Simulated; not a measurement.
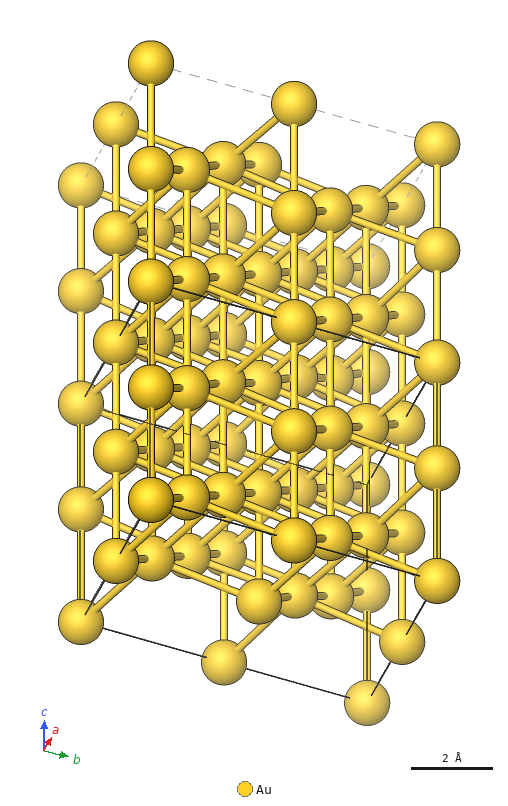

The image is a ball-and-stick drawing of a crystal, viewed from a general direction. The picture spans 1×1×2 cells, one conventional unit cell being drawn with solid lines. Cell: a = 9.375 Å, b = 9.375 Å, c = 5.741 Å, α = 90.00°, β = 90.00°, γ = 120.00°.

The element is gold. Space group: R3m (No. 160). Lattice: rhombohedral (trigonal R). The cell holds 24 atoms. Around each Au lie eight Au in a distorted cubic arrangement at about 2.8 to 3.0 Å. The bonds build a three-dimensional framework.

It goes back to a structure listed in the Materials Project. The cell was then strained or its atoms displaced on purpose. A calculation with the program used it as input.

At this level of theory the run's own cell isn't at rest (stretched, at -9 GPa), so its distances can differ from those at equilibrium, the more so the softer the solid.

Time and hardware: the PBEsol single point behind this (8 atoms in its input) needed 91 s of wall time on 2 threads of Arm Neoverse V1, with a peak memory of 1.2 GiB. The host was shared, so the time is rough. The program was a development build.
